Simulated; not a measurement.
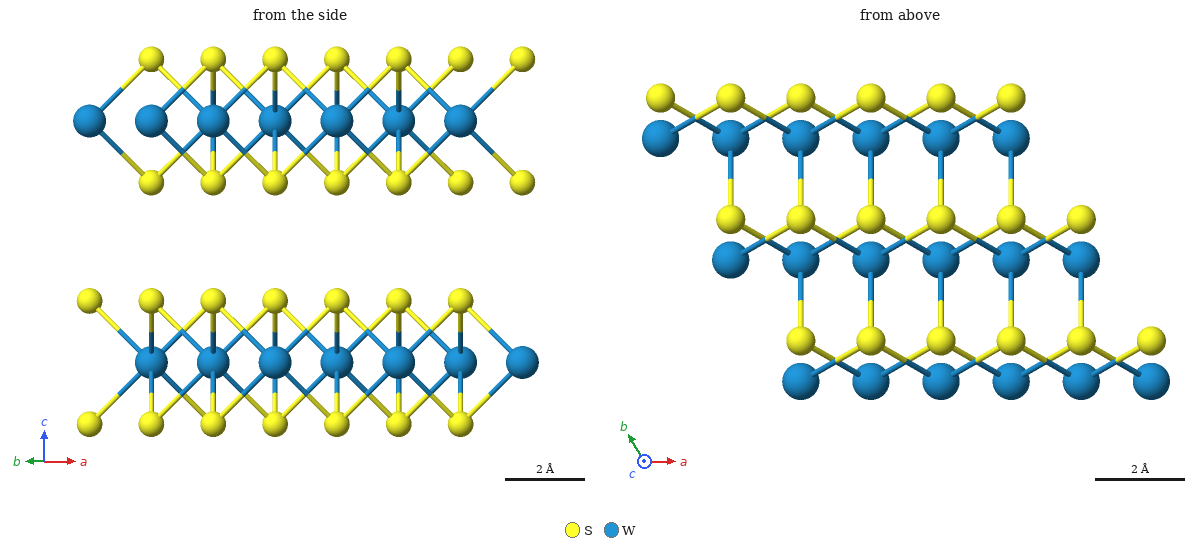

A ball-and-stick picture of a periodic slab, seen from the side and from above. The surface normal points up in side views; the vacuum is left out. 3×3 cells are drawn in the plane, with atoms at the edges repeated.

The cell holds 2 W, 4 S.

Q: What do the upper and lower surfaces expose?

A: The top face ends in S, the bottom face in S. The two faces are alike.

Q: Estimate the thickness.

A: About 9 Å from the lowest to the highest atom.

Q: Go down through the slab and list the planes.

A: Six planes: S / W / S / S / W / S.

Provenance: a structure based on an entry of the Crystallography Open Database, from which a slab or single sheet was cut. The atoms were relaxed in a fixed cell with DFT PBE+D3(BJ), scalar-relativistic, plane waves, PAW.

Time and hardware: the PBE+D3(BJ) relaxation behind this (6 atoms in its input) needed 3.2 min on 2 threads of Arm Neoverse V1, with a peak memory of 0.83 GiB. The host was shared with other jobs. The program was a development build.
